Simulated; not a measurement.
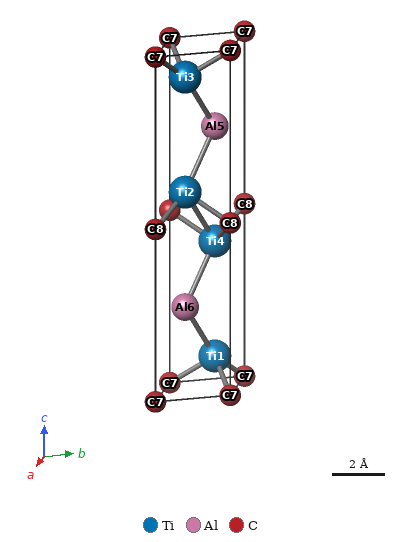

Fig. 1: The structure of run A (ball-and-stick view of the cell of the calculation, seen slightly off an axis; atoms are numbered from 1 in the order of the input).

# Ti₂AlC: a changed input and its effect

System: Ti₂AlC (P6₃/mmc, 8 atoms in the cell).
Method of run A: DFT, PBE, plane waves, PAW, no spin polarisation.

The structure derives from a Materials Project entry. Text and figures count atoms from 1; the logs count them from 0 in places.

Input file, run A:
```yaml
crystal:
  lattice:
    - [3.0663315617, 0.0, 0.0]
    - [-1.5331657808, 2.6555210289, 0.0]
    - [0.0, 0.0, 13.7439761846]
  atoms:
    - { symbol: Ti, position: [0.3333333333, 0.6666666667, 0.0832482892] }
    - { symbol: Ti, position: [0.6666666667, 0.3333333333, 0.5832482892] }
    - { symbol: Ti, position: [0.6666666667, 0.3333333333, 0.9167517108] }
    - { symbol: Ti, position: [0.3333333333, 0.6666666667, 0.4167517108] }
    - { symbol: Al, position: [0.3333333333, 0.6666666667, 0.75] }
    - { symbol: Al, position: [0.6666666667, 0.3333333333, 0.25] }
    - { symbol: C, position: [0.0, 0.0, 0.0] }
    - { symbol: C, position: [0.0, 0.0, 0.5] }
basis:
  ecutwfc: "40.4 Ry"
kpoints:
  mp_grid: { grid: [12, 12, 4] }
hamiltonian:
  xc: pbe
scf:
  occupations: { method: cold, width: 0.05 }
output:
  forces: true
  eigenvalues: true
  stress: true
relax:
  adjacent_minimum: "off"
  f_tol: 0.001
  max_steps: 60
  cell: { stress_tol: 0.01 }
```

Launched with:
```bash
dft run input.yaml --threads 2 --pin off --max-ram 7168MiB --backend cpu --events-out ev --progress --plain --runs-dir out
```

Hardware: 2 threads of AMD EPYC (Zen 5), 32 GiB of memory available, shared host.

Output, shortened to warnings, some set-up lines, iterations and results (run A):
```
Basis set: ecut = 549.6700021689576 eV, 3275 PW (Γ), exchange–correlation on 48×48×216 points (8 copies of the dense FFT grid, shifted against one another)
Symmetry: 24 space group operations
k-points: 57 of 576
Initial density: superposition of atomic densities (neutral atoms: chi_scale 0, normalization atom), corrected by the library's trained network
[...]
SCF iter   1: F=—  HF=-11581.295361 eV  |F-HF|=—  |Δ(HF+E_count)|=         —  Δρ=4.22e-3  dr2=1.88e-2  ethr=1.77e-3  ⟨swp⟩=5.9  Hψ=9131  notcnv=0  defer=6
SCF iter   2: F=—  HF=-11581.291088 eV  |F-HF|=—  |Δ(HF+E_count)|=   4.27e-3  S|Δr|=    0.00e0  Δρ=1.72e-3  dr2=2.86e-3  ethr=3.03e-5  ⟨swp⟩=2.0  Hψ=3492  notcnv=0  defer=157
SCF iter   3: F=—  HF=-11581.290614 eV  |F-HF|=—  |Δ(HF+E_count)|=   4.73e-4  S|Δr|=    0.00e0  Δρ=5.94e-4  dr2=4.64e-4  ethr=4.61e-6  ⟨swp⟩=2.3  Hψ=2843  notcnv=0  defer=157
SCF iter   4: F=—  HF=-11581.290557 eV  |F-HF|=—  |Δ(HF+E_count)|=   5.77e-5  S|Δr|=    0.00e0  Δρ=1.18e-4  dr2=1.90e-5  ethr=7.48e-7  ⟨swp⟩=2.0  Hψ=2727  notcnv=0  defer=157
SCF iter   5: F=—  HF=-11581.290462 eV  |F-HF|=—  |Δ(HF+E_count)|=   9.42e-5  S|Δr|=    0.00e0  Δρ=2.32e-5  dr2=5.19e-7  ethr=3.06e-8  ⟨swp⟩=2.0  Hψ=2779  notcnv=0  defer=157
[... 21 lines ...]
SCF iter   4: F=—  HF=-11581.290513 eV  |F-HF|=—  |Δ(HF+E_count)|=  8.11e-10  S|Δr|=    0.00e0  Δρ=2.32e-7  dr2=4.95e-11  ethr=1.00e-12  ⟨swp⟩=1.0  Hψ=2223  notcnv=0
SCF iter   5: F=—  HF=-11581.290513 eV  |F-HF|=—  |Δ(HF+E_count)|=  1.02e-10  S|Δr|=    0.00e0  Δρ=1.08e-7  dr2=1.49e-11  ethr=1.00e-12  ⟨swp⟩=1.0  Hψ=2223  notcnv=0
SCF iter   6: F=-11581.290513 eV  HF=-11581.290513 eV  |F-HF|=5.46e-12  |Δ(HF+E_count)|=  7.28e-12  S|Δr|=    0.00e0  Δρ=2.33e-8  dr2=2.84e-13  ethr=1.00e-12  ⟨swp⟩=4.4  …
SCF 4 converged in 6 iterations: F = -11581.290513 eV  dr2 = 2.84e-13
relax step   4: F+E_penalty+E_count = -11581.29051331 eV  Δ(F+E_penalty+E_count) = -3.127e-6 eV  max|allowed force component| = 3.019e-4 eV/Å  Δτ_max = 0.0000 Å  P = -0.001 …
basis re-selected at this cell: Δ(F+E_penalty+E_count) = -3.127e-6 eV, ΔP = +0.000 GPa vs the last step (what re-selecting the basis moved, of the pressure what is left beyond the Pulay correction that the steps carried, after the strain that the cell walked since its last selection, with what the …
SCF converged after 6 iterations
Stability not checked: this state was not tested for a lower state beside it, because cold or Methfessel-Paxton smearing, or corrected tetrahedra, fill the levels in a way that the test cannot read (fill_not_monotonic; see scf.lower_state_search)
Free energy (F): -11581.290513 eV
Harris-Foulkes:  -11581.290513 eV  (|F-HF|=5.46e-12)
Internal energy: -11581.291557 eV  (E = F + TS)
E sigma→0 (E₀):  -11581.290861 eV
Entropy (-TS):   0.001044 eV (0.130 meV/atom)
Fermi energy:    11.389485 eV
--- Per-component energies (eV) ---
  E_band       = -640.738976
  E_kinetic    = 1315.727155
  E_local      = -5596.592221  (includes V_loc(G=0)·N_el)
  E_nonlocal   = 100.649648
  E_hartree    = 2454.936360
  E_xc         = -569.511657
  E_vxc        = -670.374376  (∫ρ·V_xc dr)
  E_paw        = -5320.826606  (= ΣΔE_a)
  E_vpaw       = -700.022020  (= ΣTr[D̂ρ^β])
  E_aug_tail   = 0.000095  (compensation charges beyond the density's cutoff)
  E_ewald      = -3965.674330
  E_smearing   = 0.001044  (= −TS)
  E_closure    = 0.000000  (closes the sum)
  Σ components = -11581.290513   (vs F -11581.290513, Δ=0.00e0)
--- Forces (eV/Å), atoms counted from 1 ---
  atom   1  Ti    -0.00000000     0.00000000    -0.00030185
  atom   2  Ti    -0.00000000    -0.00000000    -0.00030185
  atom   3  Ti    -0.00000000    -0.00000000     0.00030185
  atom   4  Ti    -0.00000000     0.00000000     0.00030185
  atom   5  Al    -0.00000000     0.00000000     0.00000000
  atom   6  Al    -0.00000000    -0.00000000    -0.00000000
  atom   7  C     -0.00000000     0.00000000     0.00000000
  atom   8  C      0.00000000    -0.00000000     0.00000000
  max |Σ_I F_I| component: 1.36e-16 eV/Å
--- Stress (GPa, compression-positive) ---
        0.002125      -0.000000      -0.000000
       -0.000000       0.002125       0.000000
       -0.000000       0.000000      -0.006943
  P = ⅓ Tr σ = -0.0009 GPa (-0.009 kbar)
--- Relaxed structure (3 steps of the walk, 3 accepted, 1 SCFs on fresh bases) ---
[...]
```

The input of run B differs as follows (lines with − go, lines with + come):
```diff
-  ecutwfc: "40.4 Ry"
+  ecutwfc: 420
-  occupations: { method: cold, width: 0.05 }
+  occupations: { method: fermi_dirac, width: 0.15 }
```

Predict how the results change.

The energy of run B (smearing taken to zero) is 3.0 meV per atom higher, the joint effect of these numerical settings. The SCF takes 33 iterations over all geometry steps against 23.

Output, shortened to warnings, some set-up lines, iterations and results (run B):
```
Basis set: ecut = 420 eV, 2181 PW (Γ), exchange–correlation on 48×48×192 points (8 copies of the dense FFT grid, shifted against one another)
Symmetry: 24 space group operations
k-points: 57 of 576
Initial density: superposition of atomic densities (neutral atoms: chi_scale 0, normalization atom), corrected by the library's trained network
[...]
SCF iter   1: F=—  HF=-11581.394694 eV  |F-HF|=—  |Δ(HF+E_count)|=         —  Δρ=3.52e-3  dr2=1.67e-2  ethr=1.77e-3  ⟨swp⟩=5.8  Hψ=9224  notcnv=0
SCF iter   2: F=—  HF=-11581.391592 eV  |F-HF|=—  |Δ(HF+E_count)|=   3.10e-3  Δρ=1.43e-3  dr2=3.40e-3  ethr=2.70e-5  ⟨swp⟩=1.9  Hψ=3074  notcnv=0
SCF iter   3: F=—  HF=-11581.391193 eV  |F-HF|=—  |Δ(HF+E_count)|=   3.98e-4  Δρ=4.89e-4  dr2=6.08e-4  ethr=5.49e-6  ⟨swp⟩=1.9  Hψ=2491  notcnv=0
SCF iter   4: F=—  HF=-11581.391113 eV  |F-HF|=—  |Δ(HF+E_count)|=   8.07e-5  Δρ=9.23e-5  dr2=1.58e-5  ethr=9.80e-7  ⟨swp⟩=2.0  Hψ=2780  notcnv=0
SCF iter   5: F=—  HF=-11581.391063 eV  |F-HF|=—  |Δ(HF+E_count)|=   4.97e-5  Δρ=2.25e-5  dr2=5.93e-7  ethr=2.56e-8  ⟨swp⟩=2.0  Hψ=3084  notcnv=0
[... 33 lines ...]
SCF iter   7: F=-11581.391892 eV  HF=-11581.391892 eV  |F-HF|=5.46e-12  |Δ(HF+E_count)|=  7.28e-12  Δρ=7.20e-9  dr2=9.82e-14  ethr=1.00e-12  ⟨swp⟩=1.0  Hψ=2280  notcnv=0
SCF iter   8: F=-11581.391892 eV  HF=-11581.391892 eV  |F-HF|=3.64e-12  |Δ(HF+E_count)|=  3.64e-12  Δρ=2.83e-9  dr2=1.08e-14  ethr=1.00e-12  ⟨swp⟩=1.0  Hψ=2280  notcnv=0
SCF iter   9: F=-11581.391892 eV  HF=-11581.391892 eV  |F-HF|=7.28e-12  |Δ(HF+E_count)|=  3.64e-12  Δρ=1.06e-9  dr2=1.70e-15  ethr=1.00e-12  ⟨swp⟩=2.1  Hψ=5600  notcnv=0
SCF 5 converged in 9 iterations: F = -11581.391892 eV  dr2 = 1.70e-15
relax step   5: F+E_penalty+E_count = -11581.39189237 eV  Δ(F+E_penalty+E_count) = -8.558e-6 eV  max|allowed force component| = 3.381e-5 eV/Å  Δτ_max = 0.0000 Å  P = -0.001 …
basis re-selected at this cell: Δ(F+E_penalty+E_count) = -8.558e-6 eV, ΔP = -0.000 GPa vs the last step (what re-selecting the basis moved, of the pressure what is left beyond the Pulay correction that the steps carried, after the strain that the cell walked since its last selection, with what the …
SCF converged after 9 iterations
Free energy (F): -11581.391892 eV
Harris-Foulkes:  -11581.391892 eV  (|F-HF|=7.28e-12)
Internal energy: -11581.141050 eV  (E = F + TS)
E sigma→0 (E₀):  -11581.266471 eV
Entropy (-TS):   -0.250843 eV (-31.355 meV/atom)
Fermi energy:    11.431354 eV
--- Per-component energies (eV) ---
  E_band       = -640.221035
  E_kinetic    = 1315.599770
  E_local      = -5573.672190  (includes V_loc(G=0)·N_el)
  E_nonlocal   = 100.598412
  E_hartree    = 2443.679397
  E_xc         = -569.433599
  E_vxc        = -670.269023  (∫ρ·V_xc dr)
  E_paw        = -5320.740250  (= ΣΔE_a)
  E_vpaw       = -699.837319  (= ΣTr[D̂ρ^β])
  E_aug_tail   = 0.000522  (compensation charges beyond the density's cutoff)
  E_ewald      = -3977.173113
  E_smearing   = -0.250843  (= −TS)
  E_closure    = 0.000000  (closes the sum)
  Σ components = -11581.391892   (vs F -11581.391892, Δ=0.00e0)
--- Forces (eV/Å), atoms counted from 1 ---
  atom   1  Ti     0.00000000    -0.00000000     0.00003381
  atom   2  Ti    -0.00000000    -0.00000000     0.00003381
  atom   3  Ti    -0.00000000     0.00000000    -0.00003381
  atom   4  Ti     0.00000000    -0.00000000    -0.00003381
  atom   5  Al     0.00000000    -0.00000000     0.00000000
  atom   6  Al     0.00000000     0.00000000    -0.00000000
  atom   7  C      0.00000000     0.00000000     0.00000000
  atom   8  C     -0.00000000     0.00000000     0.00000000
  max |Σ_I F_I| component: 2.31e-17 eV/Å
--- Stress (GPa, compression-positive) ---
       -0.001874       0.000000       0.000000
        0.000000      -0.001874      -0.000000
        0.000000      -0.000000       0.001756
  P = ⅓ Tr σ = -0.0007 GPa (-0.007 kbar)
--- Relaxed structure (4 steps of the walk, 4 accepted, 1 SCFs on fresh bases) ---
  F+E_penalty+E_count = -11581.39189237 eV   max|allowed force component| = 3.381e-5 eV/Å   (the final SCF, on the basis selected at the relaxed cell)
  cell:  # Å, volume = 111.9196 Å³
    - [3.064990623240223, -2.8854869363713712e-11, -1.838190175187034e-34]
[...]
```

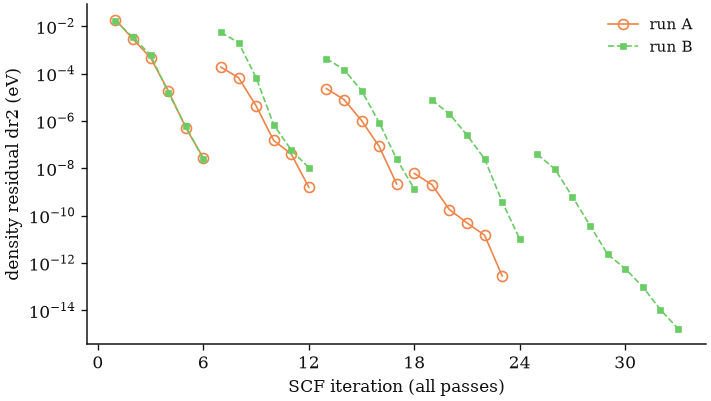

Fig. 2: Convergence of the two runs: density residual dr2 against the SCF iteration. A break in a curve parts two SCF passes. Run A takes 23 iterations in all, and run B takes 33.

The two runs side by side:

| quantity | run A | run B |
| --- | --- | --- |
| outcome | converged | converged |
| free energy per atom (eV) | −1447.6613 | −1447.6740 |
| energy per atom, smearing taken to zero (eV) | −1447.6614 | −1447.6583 |
| gap on the mesh (eV) | 0.00 | 0.00 |
| pressure (GPa) | 0.00 | 0.00 |
| largest force (eV/Å) | 0.000 | 0.000 |
| SCF iterations | 23 | 33 |
| irreducible k-points | 57 | 57 |
| wall time (shared host) | 18 s | 16 s |

For both runs: Results are sensitive to the k-point mesh.
